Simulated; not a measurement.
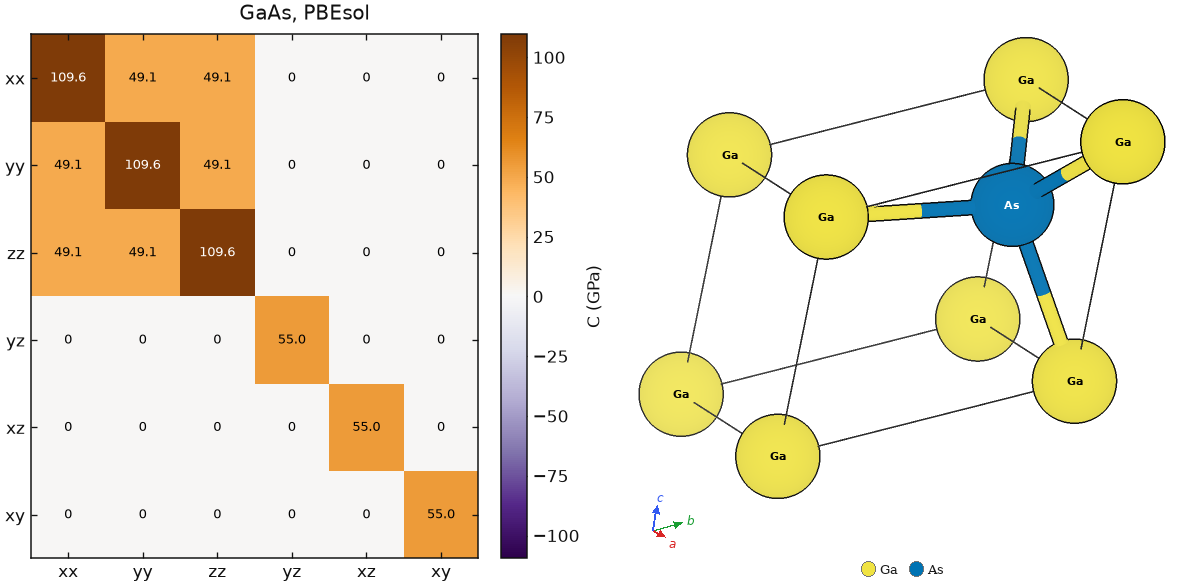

Calculation: plane-wave density functional theory, PAW datasets, Gaussian smearing 0.05 eV: elastic constants from the stress of strained cells with relaxed atoms, Voigt order in the Cartesian frame of the cell vectors, engineering shear strains. Level: PBEsol, no spin polarisation.

PAW set soft_2; wave cutoff 420 eV; k mesh 10×10×10; symmetry use detected.

Starting cell:
```yaml
crystal:
  lattice:
    - [0.00000, 2.82953, 2.82953]
    - [2.82953, 0.00000, 2.82953]
    - [2.82953, 2.82953, 0.00000]
  atoms:
    - { symbol: Ga, position: [0.00000, 0.00000, 0.00000] }
    - { symbol: As, position: [0.75000, 0.75000, 0.75000] }
```

Stiffness matrix in Voigt order for GaAs, space group F-43m (No. 216). The cell is drawn beside the plot.

All six eigenvalues of the matrix are positive (the least is 55 GPa), so the crystal is mechanically stable. Over all directions E runs from 79 to 130 GPa, a ratio of 1.65. E is 79 GPa along x, y and z alike, and 130 GPa along the body diagonal x + y + z. The Hill averages are K = 69 GPa and G = 43 GPa, Poisson's ratio 0.24; K/G = 1.60.

Cost: the PBEsol elastic-constant run behind this (2 atoms in its input) took 44 s on 4 threads (processor not recorded). The program was a development build.
